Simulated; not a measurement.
# Run report: Ni, geometry relaxation (part 2 of 2)

Ni (Fm-3m, 1 atom in the cell); DFT, PBE, plane waves, norm-conserving potentials, Ueff = 1 eV on Ni d; cutoff 420 eV, 20×20×20 k-mesh, Gaussian smearing of 0.1 eV, collinear spins. The structure was made by swapping elements on the sites of another compound; it need not be a known phase. The run did not end well. The settings are looser than a standard set-up, so the numbers are not reference values.

Geometry of the input (Å; fractional positions):
```
0.0000  1.7602  1.7602
1.7602  0.0000  1.7602
1.7602  1.7602  0.0000
Ni 0.0000  0.0000  0.0000
```

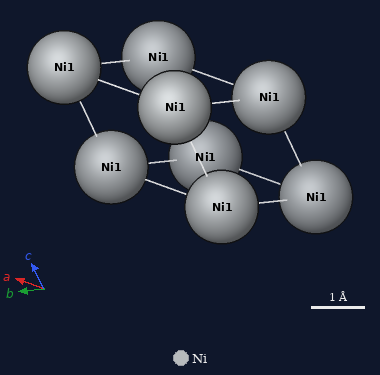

The geometry at step 6 of the log (spheres-only view of the cell of the calculation, seen at an oblique angle; atoms are numbered from 1 in the order of the input).

### Output, continued
```
relax step  11: F+E_penalty+E_count = -4425.25323152 eV  Δ(F+E_penalty+E_count) = -3.558e0 eV  max|allowed force component| = 0.000e0 eV/Å  Δτ_max = 0.0000 Å  P = +1.318 GPa  Ω = 8.571 Å³  energy of the carried Pulay correction = +2.116e1 eV  (11 SCF iters, dr2 threshold 1.00e-7 eV, accepted)
SCF 12 converged in 9 iterations: F = -4425.064156 eV  dr2 = 3.74e-12
relax step  12: F+E_penalty+E_count = -4425.06415632 eV  Δ(F+E_penalty+E_count) = +1.891e-1 eV  max|allowed force component| = 0.000e0 eV/Å  Δτ_max = 0.0000 Å  P = +0.001 GPa  Ω = 8.577 Å³  energy of the carried Pulay correction = +2.098e1 eV  (9 SCF iters, dr2 threshold 1.00e-7 eV, accepted)
SCF 13 converged in 7 iterations: F = -4404.478969 eV  dr2 = 5.69e-12
relax step  13: F+E_penalty+E_count = -4404.47896942 eV  Δ(F+E_penalty+E_count) = +2.059e1 eV  max|allowed force component| = 0.000e0 eV/Å  Δτ_max = 0.0000 Å  P = -196.177 GPa  Ω = 8.577 Å³  stress off target by 1.96e2 GPa  SCF on the basis re-selected at this cell (its energy is not comparable with the rows above)  (7 SCF iters)
SCF 14 converged in 10 iterations: F = -4433.178429 eV  dr2 = 2.21e-14
relax step  14: F+E_penalty+E_count = -4433.17842858 eV  Δ(F+E_penalty+E_count) = -2.870e1 eV  max|allowed force component| = 0.000e0 eV/Å  Δτ_max = 0.0000 Å  P = +102.926 GPa  Ω = 7.821 Å³  energy of the carried Pulay correction = +2.845e1 eV  (10 SCF iters, dr2 threshold 1.00e-7 eV, accepted)
SCF 15 converged in 9 iterations: F = -4425.715422 eV  dr2 = 5.87e-12
relax step  15: F+E_penalty+E_count = -4425.71542238 eV  Δ(F+E_penalty+E_count) = +7.463e0 eV  max|allowed force component| = 0.000e0 eV/Å  Δτ_max = 0.0000 Å  P = +19.956 GPa  Ω = 8.015 Å³  energy of the carried Pulay correction = +2.092e1 eV  (9 SCF iters, dr2 threshold 1.00e-7 eV, accepted)
SCF 16 converged in 9 iterations: F = -4423.749892 eV  dr2 = 3.44e-13
relax step  16: F+E_penalty+E_count = -4423.74989201 eV  Δ(F+E_penalty+E_count) = +1.966e0 eV  max|allowed force component| = 0.000e0 eV/Å  Δτ_max = 0.0000 Å  P = -1.229 GPa  Ω = 8.066 Å³  energy of the carried Pulay correction = +1.895e1 eV  (9 SCF iters, dr2 threshold 1.00e-7 eV, accepted)
SCF 17 converged in 7 iterations: F = -4423.864483 eV  dr2 = 3.70e-12
relax step  17: F+E_penalty+E_count = -4423.86448303 eV  Δ(F+E_penalty+E_count) = -1.146e-1 eV  max|allowed force component| = 0.000e0 eV/Å  Δτ_max = 0.0000 Å  P = -0.002 GPa  Ω = 8.063 Å³  energy of the carried Pulay correction = +1.906e1 eV  (7 SCF iters, dr2 threshold 1.00e-7 eV, accepted)
SCF iter   1: F=—  HF=-4405.708547 eV  |F-HF|=—  |Δ(HF+E_count)|=         —  Δρ=8.29e-2 (↑8.29e-2 ↓8.29e-2)  dr2=1.01e0  dr2_m=2.89e-13  M=0.000 μB ∫|m|=0.000 μB  β_m=0.50  ethr=3.10e-3  ⟨swp⟩=6.0  Hψ=45358  notcnv=0
preconditioner: auto → none  [metal: Δε(μ)=0.030 eV  Ē_g=21.606 eV  σ=0.100 eV  W_gap=0.17  n_scr=0 (ndim 4)  ℏωp=41.4 eV  f_vac=0.000  D(μ)=1.14/eV (n_scr^D=14)]
SCF iter   2: F=—  HF=-4405.264182 eV  |F-HF|=—  |Δ(HF+E_count)|=   4.44e-1  Δρ=2.23e-2 (↑2.23e-2 ↓2.23e-2)  dr2=2.82e-2  dr2_m=6.59e-14  M=0.000 μB ∫|m|=0.000 μB  β_m=0.50  ethr=3.10e-3  ⟨swp⟩=2.7  Hψ=17424  notcnv=0  defer=338
SCF iter   3: F=—  HF=-4405.257761 eV  |F-HF|=—  |Δ(HF+E_count)|=   6.42e-3  Δρ=1.03e-2 (↑1.03e-2 ↓1.03e-2)  dr2=5.51e-3  dr2_m=1.48e-14  M=0.000 μB ∫|m|=0.000 μB  β_m=0.70  ethr=1.57e-4  ⟨swp⟩=1.0  Hψ=7216  notcnv=0  defer=336
SCF iter   4: F=—  HF=-4405.256653 eV  |F-HF|=—  |Δ(HF+E_count)|=   1.11e-3  Δρ=3.83e-3 (↑3.83e-3 ↓3.83e-3)  dr2=7.87e-4  dr2_m=1.21e-14  M=0.000 μB ∫|m|=0.000 μB  β_m=0.79  ethr=3.06e-5  ⟨swp⟩=1.0  Hψ=6830  notcnv=0  defer=336
SCF iter   5: F=—  HF=-4405.256459 eV  |F-HF|=—  |Δ(HF+E_count)|=   1.94e-4  Δρ=7.03e-4 (↑7.03e-4 ↓7.03e-4)  dr2=2.60e-5  dr2_m=1.78e-15  M=0.000 μB ∫|m|=0.000 μB  β_m=0.80  ethr=4.37e-6  ⟨swp⟩=1.0  Hψ=6830  notcnv=0  defer=336
SCF iter   6: F=—  HF=-4405.256449 eV  |F-HF|=—  |Δ(HF+E_count)|=   1.02e-5  Δρ=6.87e-5 (↑6.87e-5 ↓6.87e-5)  dr2=2.76e-7  dr2_m=2.49e-15  M=0.000 μB ∫|m|=0.000 μB  β_m=0.77  ethr=1.44e-7  ⟨swp⟩=1.2  Hψ=7107  notcnv=0  defer=336
SCF iter   7: F=—  HF=-4405.256462 eV  |F-HF|=—  |Δ(HF+E_count)|=   1.31e-5  Δρ=3.48e-6 (↑3.46e-6 ↓3.48e-6)  dr2=7.39e-10  dr2_m=8.81e-14  M=0.000 μB ∫|m|=0.000 μB  β_m=0.89  ethr=1.53e-9  ⟨swp⟩=2.1  Hψ=10436  notcnv=0  defer=336
SCF iter   8: F=-4405.256462 eV  HF=-4405.256462 eV  |F-HF|=9.09e-13  |Δ(HF+E_count)|=  1.00e-10  Δρ=1.97e-7 (↑1.69e-7 ↓1.97e-7)  dr2=4.35e-12  dr2_m=4.69e-14  M=0.000 μB ∫|m|=0.000 μB  ethr=1.00e-12  ⟨swp⟩=8.0  Hψ=30001  notcnv=0
the starting moments were not kept: the SCF closed with an absolute magnetisation of 5.9e-7 μB, where they sum to 0.81 μB in size (1 site). That is at most 0.1 of that sum. Measured as dr2_m measures the in/out step, that magnetisation stands 4.3e-13 eV from none, at or under the dr2_threshold of 4.0e-11 eV: it is no larger than a step whose dr2_m would equal this threshold.
SCF 18 converged in 8 iterations: F = -4405.256462 eV  dr2 = 4.35e-12
relax step  18: F+E_penalty+E_count = -4405.25646185 eV  Δ(F+E_penalty+E_count) = +1.861e1 eV  max|allowed force component| = 0.000e0 eV/Å  Δτ_max = 0.0000 Å  P = -110.165 GPa  Ω = 8.063 Å³  stress off target by 1.10e2 GPa  SCF on the basis re-selected at this cell (its energy is not comparable with the rows above)  (8 SCF iters)
```

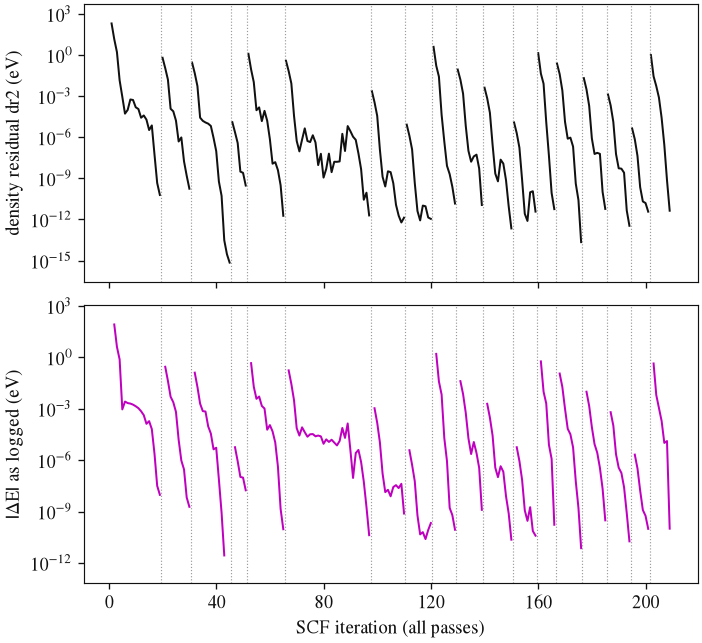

Convergence of the self-consistent field: density residual dr2 and size of the energy change against the SCF iteration. The dotted lines part the SCF passes of the relaxation: geometry steps, rejected trials and re-solves on a re-selected basis. The 18 passes take 6 to 32 iterations each, 209 in all.

```
basis re-selected at this cell: Δ(F+E_penalty+E_count) = +1.861e1 eV, ΔP = -110.163 GPa vs the last step (what re-selecting the basis moved, of the pressure what is left beyond the Pulay correction that the steps carried, after the strain that the cell walked since its last selection, with what the two solves' SCF thresholds leave and, on support functions, any second-order correction that the steps lacked; it is no measure of the basis error at this ecutwfc). This SCF's stress stands 1.10e2 GPa from its target on what of the cell is left free (relax.cell.stress_tol is 1.00e-1 GPa) and its largest allowed force component is 0.00e0 eV/Å (relax.f_tol is 1.00e-2 eV/Å): not within both, so this SCF does not close the relaxation. The SCF that opened basis_selection 2 on the relax_step rows held site moments apart from the step before it or from the last such SCF, and the relaxation stands in the state that it held: that need not be the state that the run set out in. Its row bears moments_apart
Step cancelled. What follows is not a result of the run: it is the report of the last solve that finished, which converged after 8 SCF iterations.
Magnetization: 0.0000 μB (9.0000 up, 9.0000 down)
Absolute magnetization: 0.0000 μB (∫|ρ↑−ρ↓|)
Spin contamination: 0.0000 ħ² per cell (⟨S²⟩ above its minimum at these occupations)
Per-site moments (μB) at R_I (Å): [(5.869707945392814e-7, 0.9284599910874272)]
Free energy (F): -4405.256462 eV
Harris-Foulkes:  -4405.256462 eV  (|F-HF|=9.09e-13)
Internal energy: -4405.250110 eV  (E = F + TS)
E sigma→0 (E₀):  -4405.253286 eV
Entropy (-TS):   -0.006352 eV (-6.352 meV/atom)
Fermi energy:    32.885979 eV
--- Per-component energies (eV) ---
  E_band       = -306.927529
  E_kinetic    = 1715.716501
  E_local      = -2484.688095  (includes V_loc(G=0)·N_el)
  E_nonlocal   = -492.112684
  E_hartree    = 749.948946
  E_xc         = -534.113377
  E_vxc        = -545.731664  (∫ρ·V_xc dr)
  E_hubbard    = -0.004701  (on-site DFT+U / exact-exchange correction)
  E_vhub       = -0.009402  (the Hubbard potential's part of the band-sum identity)
  E_ewald      = -3359.996700
  E_smearing   = -0.006352  (= −TS)
  E_closure    = -0.000000  (closes the sum)
  Σ components = -4405.256462   (vs F -4405.256462, Δ=0.00e0)
DFT+U double counting: amf (around mean field; hamiltonian.hubbard.double_counting)
--- Forces (eV/Å), atoms counted from 1 ---
  atom   1  Ni     0.00000000     0.00000000     0.00000000
  max |Σ_I F_I| component: 4.93e-31 eV/Å
--- Stress (GPa, compression-positive) ---
     -110.165007      -0.000000      -0.000000
       -0.000000    -110.165007      -0.000000
       -0.000000      -0.000000    -110.165007
  P = ⅓ Tr σ = -110.1650 GPa (-1101.650 kbar)
--- Band table (eV; the first three rows and the last of 512) ---
  k-point 0 ↑: bands = ["-113.8862", "-60.2916", "-60.2916", "-60.2916", "14.6322", "26.4985", "26.4985", "26.4985", "27.4596", "27.4596", "54.5257", "60.2714", "60.2714", "60.2714"]
  k-point 1 ↑: bands = ["-113.8854", "-60.2846", "-60.2846", "-60.2775", "14.7606", "26.4171", "26.5532", "26.5532", "27.4538", "27.4538", "54.6799", "59.3077", "60.3890", "60.3890"]
  k-point 2 ↑: bands = ["-113.8810", "-59.9552", "-59.9552", "-58.7875", "15.1555", "26.6775", "26.6775", "27.3853", "28.6887", "28.6887", "55.1762", "57.3011", "60.8829", "60.8829"]
  k-point 255 ↓: bands = ["-113.8355", "-57.9857", "-57.9857", "-57.7140", "24.2070", "25.5636", "25.5636", "29.9941", "33.1382", "40.1211", "42.2135", "42.2135", "48.3035", "68.4139"]
End of that report.
Error: SIGTERM received: cancelled by the caller after 18 completed ionic steps
```

### Trajectory as extended XYZ (Å, eV, eV/Å), 18 frames, from step=1 to step=18
```
1
Lattice="0.0000 1.7602 1.7602 1.7602 0.0000 1.7602 1.7602 1.7602 0.0000" Properties=species:S:1:pos:R:3:forces:R:3 step=1 energy=-4401.64681 pressure_GPa=-140.81
Ni    0.0000    0.0000    0.0000    0.0000   0.0000   0.0000
1
Lattice="0.0000 1.6744 1.6744 1.6744 0.0000 1.6744 1.6744 1.6744 0.0000" Properties=species:S:1:pos:R:3:forces:R:3 step=2 energy=-4448.62569 pressure_GPa=206.56 accepted=F
Ni    0.0000    0.0000    0.0000    0.0000   0.0000   0.0000
1
Lattice="0.0000 1.7234 1.7234 1.7234 0.0000 1.7234 1.7234 1.7234 0.0000" Properties=species:S:1:pos:R:3:forces:R:3 step=3 energy=-4421.96927 pressure_GPa=-1.46
Ni    0.0000    0.0000    0.0000    0.0000   0.0000   0.0000
1
Lattice="0.0000 1.7230 1.7230 1.7230 0.0000 1.7230 1.7230 1.7230 0.0000" Properties=species:S:1:pos:R:3:forces:R:3 step=4 energy=-4422.17246 pressure_GPa=0.00
Ni    0.0000    0.0000    0.0000    0.0000   0.0000   0.0000
1
Lattice="0.0000 1.7230 1.7230 1.7230 0.0000 1.7230 1.7230 1.7230 0.0000" Properties=species:S:1:pos:R:3:forces:R:3 step=5 energy=-4402.75220 pressure_GPa=-259.19
Ni    0.0000    0.0000    0.0000    0.0000   0.0000   0.0000
1
Lattice="0.0000 1.6574 1.6574 1.6574 0.0000 1.6574 1.6574 1.6574 0.0000" Properties=species:S:1:pos:R:3:forces:R:3 step=6 energy=-4439.41052 pressure_GPa=19.06
Ni    0.0000    0.0000    0.0000    0.0000   0.0000   0.0000
1
Lattice="0.0000 1.6617 1.6617 1.6617 0.0000 1.6617 1.6617 1.6617 0.0000" Properties=species:S:1:pos:R:3:forces:R:3 step=7 energy=-4436.99823 pressure_GPa=-1.21
Ni    0.0000    0.0000    0.0000    0.0000   0.0000   0.0000
1
Lattice="0.0000 1.6615 1.6615 1.6615 0.0000 1.6615 1.6615 1.6615 0.0000" Properties=species:S:1:pos:R:3:forces:R:3 step=8 energy=-4437.14348 pressure_GPa=-0.00
Ni    0.0000    0.0000    0.0000    0.0000   0.0000   0.0000
1
Lattice="0.0000 1.6615 1.6615 1.6615 0.0000 1.6615 1.6615 1.6615 0.0000" Properties=species:S:1:pos:R:3:forces:R:3 step=9 energy=-4403.82011 pressure_GPa=-141.43
Ni    0.0000    0.0000    0.0000    0.0000   0.0000   0.0000
1
Lattice="0.0000 1.6305 1.6305 1.6305 0.0000 1.6305 1.6305 1.6305 0.0000" Properties=species:S:1:pos:R:3:forces:R:3 step=10 energy=-4421.69541 pressure_GPa=-23.28
Ni    0.0000    0.0000    0.0000    0.0000   0.0000   0.0000
1
Lattice="0.0000 1.6243 1.6243 1.6243 0.0000 1.6243 1.6243 1.6243 0.0000" Properties=species:S:1:pos:R:3:forces:R:3 step=11 energy=-4425.25323 pressure_GPa=1.32
Ni    0.0000    0.0000    0.0000    0.0000   0.0000   0.0000
1
Lattice="0.0000 1.6247 1.6247 1.6247 0.0000 1.6247 1.6247 1.6247 0.0000" Properties=species:S:1:pos:R:3:forces:R:3 step=12 energy=-4425.06416 pressure_GPa=0.00
Ni    0.0000    0.0000    0.0000    0.0000   0.0000   0.0000
1
Lattice="0.0000 1.6247 1.6247 1.6247 0.0000 1.6247 1.6247 1.6247 0.0000" Properties=species:S:1:pos:R:3:forces:R:3 step=13 energy=-4404.47897 pressure_GPa=-196.18
Ni    0.0000    0.0000    0.0000    0.0000   0.0000   0.0000
1
Lattice="0.0000 1.5755 1.5755 1.5755 0.0000 1.5755 1.5755 1.5755 0.0000" Properties=species:S:1:pos:R:3:forces:R:3 step=14 energy=-4433.17843 pressure_GPa=102.93
Ni    0.0000    0.0000    0.0000    0.0000   0.0000   0.0000
1
Lattice="0.0000 1.5884 1.5884 1.5884 0.0000 1.5884 1.5884 1.5884 0.0000" Properties=species:S:1:pos:R:3:forces:R:3 step=15 energy=-4425.71542 pressure_GPa=19.96
Ni    0.0000    0.0000    0.0000    0.0000   0.0000   0.0000
1
Lattice="0.0000 1.5918 1.5918 1.5918 0.0000 1.5918 1.5918 1.5918 0.0000" Properties=species:S:1:pos:R:3:forces:R:3 step=16 energy=-4423.74989 pressure_GPa=-1.23
Ni    0.0000    0.0000    0.0000    0.0000   0.0000   0.0000
1
Lattice="0.0000 1.5916 1.5916 1.5916 0.0000 1.5916 1.5916 1.5916 0.0000" Properties=species:S:1:pos:R:3:forces:R:3 step=17 energy=-4423.86448 pressure_GPa=-0.00
Ni    0.0000    0.0000    0.0000    0.0000   0.0000   0.0000
1
Lattice="0.0000 1.5916 1.5916 1.5916 0.0000 1.5916 1.5916 1.5916 0.0000" Properties=species:S:1:pos:R:3:forces:R:3 step=18 energy=-4405.25646 pressure_GPa=-110.17
Ni    0.0000    0.0000    0.0000    0.0000   0.0000   0.0000
```

### What the run reported

| quantity | value |
| --- | --- |
| outcome | stopped at the time limit |
| space group (tolerance 0.01 Å) | Fm-3m (225) |
| final cell | a = 2.251 Å, b = 2.251 Å, c = 2.251 Å, α = 60.00°, β = 60.00°, γ = 60.00° |
| hardware | 1 thread of Arm Neoverse N1, 60 GiB of memory available, shared host |
| wall time | 4.3 min |
| peak memory | 0.34 GiB |

Settings chosen away from the usual ones: scf.mixing.algorithm set to msr1; scf.mixing.beta set to 0.5; scf.mixing.ndim set to 4; hamiltonian.pseudopotentials set to {"kind": "nc"}; hamiltonian.hubbard set to {"sites": [{"species": "Ni", "l": "d", "u_eff": 1.0}], "double_counting": "amf"}. The run was cut off by its time limit, so the output is incomplete. Notes on the run: the cutoff is below the recommended one; some starting moments were not kept.
